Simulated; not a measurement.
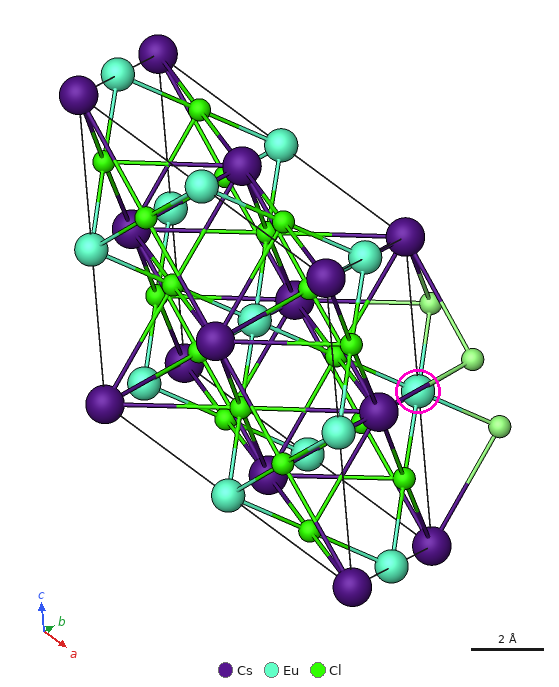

This ball-and-stick model is shown slightly off an axis. The edges of the unit cell are marked. The neighbours of the ringed atom that lie outside the box are added in fainter colours.

The composition is CsEuCl$_{3}$.

Q: Does the bonding give isolated units, chains, sheets or a framework?

A: The bonds build a three-dimensional framework.

Q: What sits at the ringed site, and what is around it?

A: It is an europium atom, bonded to six Cl in an octahedral arrangement at about 2.8 Å.

Q: From which higher-symmetry structure does this one deviate slightly?

A: Strictly the space group is P4mm (No. 99, within 0.01 Å). It is a distorted form of a primitive cubic structure, space group Pm-3m (No. 221) within 0.25 Å: cubic perovskite.

The structure comes from an entry, possibly a prediction, of the Crystallography Open Database. Earlier steps of the study, as a rule a relaxation of our own, may have changed the cell and positions, so they can lie some per cent off the listed ones. An electronic-structure calculation with the program was run on it.

The PBEsol single point behind this (20 atoms in its input) took 32 s of wall time on 8 threads of Arm Neoverse V1, with a peak memory of 2.7 GiB. The command was `dft run input.yaml --threads 8 --pin off --max-ram 14336MiB --backend cpu --events-out ev --progress --plain --runs-dir out`. The host was shared, and the program was a development build.
